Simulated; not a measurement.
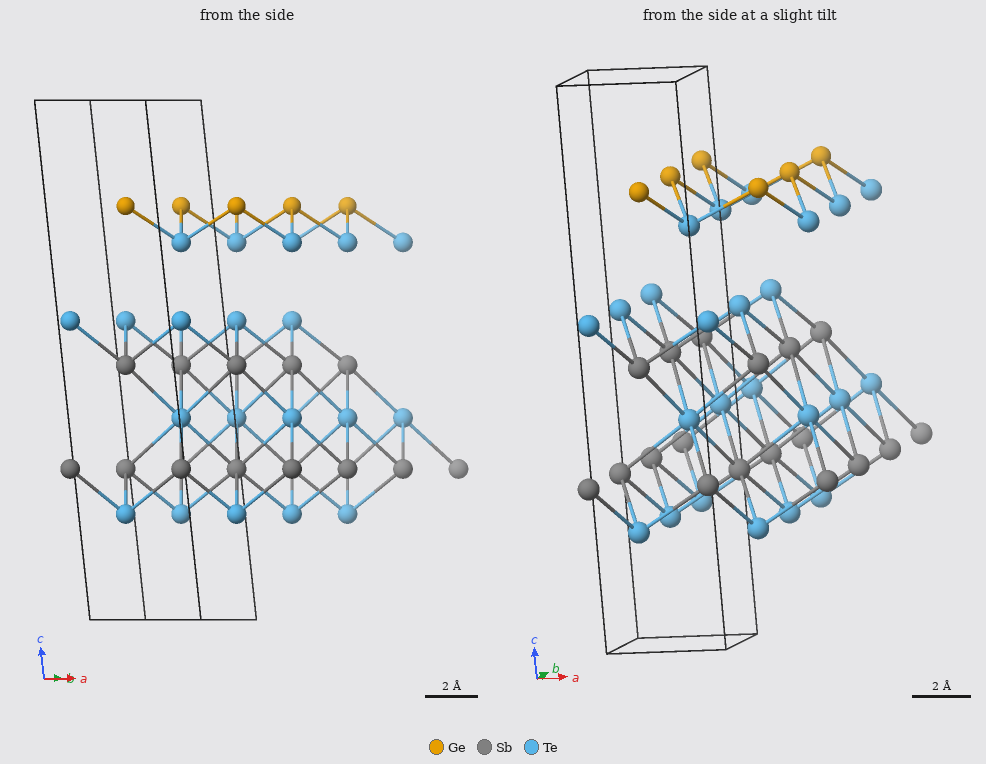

A ball-and-stick picture of a periodic slab, seen from the side and from the side at a slight tilt. The surface normal points up in side views; the box is the simulation cell. 2×3 cells are drawn in the plane, with atoms at the edges repeated.

The cell holds 1 Ge, 2 Sb, 4 Te.

> Which atoms form the outer planes?

The top face ends in Ge, the bottom face in Te. The faces differ, so the slab can carry a dipole.

> What is the slab's thickness, atom centre to atom centre?

About 12 Å from the lowest to the highest atom, with about 8 Å of vacuum to the next image.

> What layers make up the slab, from top to bottom?

Seven planes: Ge / Te / Te / Sb / Te / Sb / Te.

The initial geometry was a structure listed in the Materials Project. The crystal was then opened or pressed together across a cut. It went into a calculation with the program.

The PBE single point behind this (7 atoms in its input) took 29 s on 2 threads of Intel Xeon 6975P-C (Granite Rapids), with a peak memory of 1.3 GiB. The host was shared with other jobs. The program was a development build.
